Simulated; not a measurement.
```
CELL_PARAMETERS angstrom
5.46200 0.00000 0.00000
0.00000 5.46200 0.00000
0.00000 0.00000 5.46200
ATOMIC_POSITIONS crystal
Ca 0.00000 0.00000 0.00000
Ca 0.50000 0.50000 0.00000
Ca 0.50000 0.00000 0.50000
Ca 0.00000 0.50000 0.50000
F 0.25000 0.25000 0.25000
F 0.75000 0.75000 0.25000
F 0.75000 0.25000 0.75000
F 0.25000 0.75000 0.75000
F 0.75000 0.25000 0.25000
F 0.25000 0.75000 0.25000
F 0.25000 0.25000 0.75000
F 0.75000 0.75000 0.75000
```

Space group Fm-3m.

These are results of DFT r2SCAN, scalar-relativistic, plane waves, PAW, not measurements.

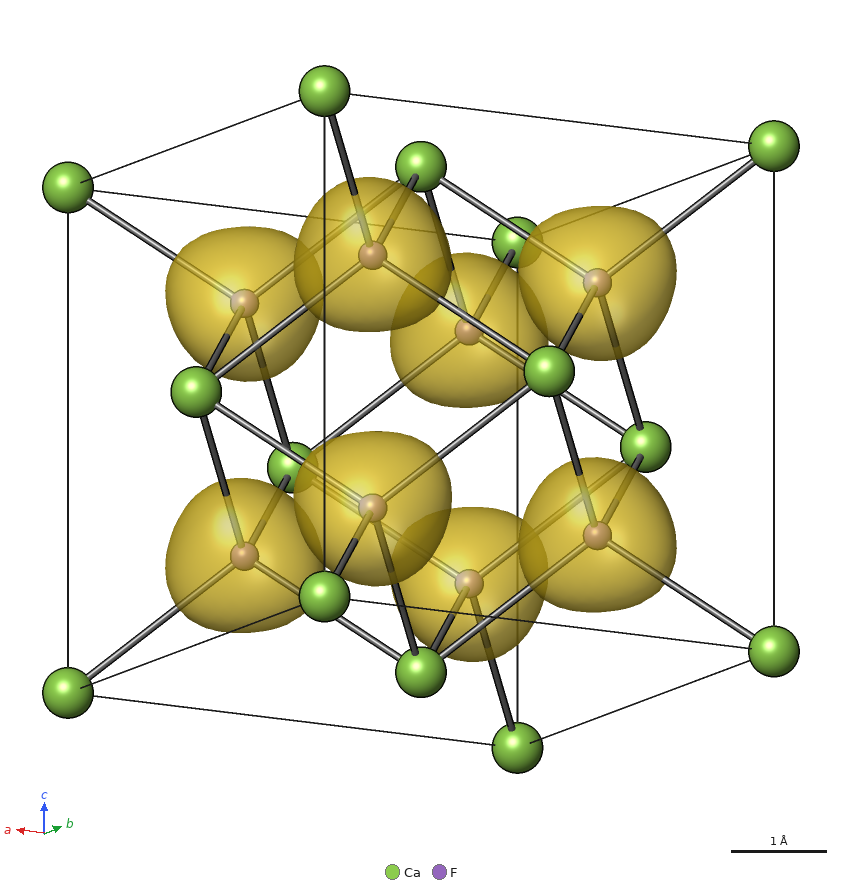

CaF₂. Deformation density (self-consistent density less superposed neutral spherical atoms): yellow surfaces at +0.06, none at −0.06 e/Å³, in the conventional cell seen at an oblique angle (the regions close to the nuclei are left out). Cores are masked to 1.0 Å (Ca) and 0.6 Å (F).

The plotted fields are those of the smooth pseudo-waves, so they aren't physical inside the PAW spheres.

Where does charge go when the atoms form this crystal?

Answer. Ca–F (2.37 Å): Δρ is about zero at the midpoint (close to a masked core, so read it with care). Over the whole cell, outside the masked cores, the largest gain lies at the edge of the masked core of F, and the largest loss, 0.04 e/Å³, lies 1.5 Å from a calcium nucleus and 1.9 Å from a fluorine one. The rearranged charge, half the integral of |Δρ|, is about 0.24 e an atom. Bader charges: Ca +1.70 and F −0.85 e.

Cost of the run: 14 s on 1 thread of Arm Neoverse V1 (shared host), peak memory 0.42 GiB.
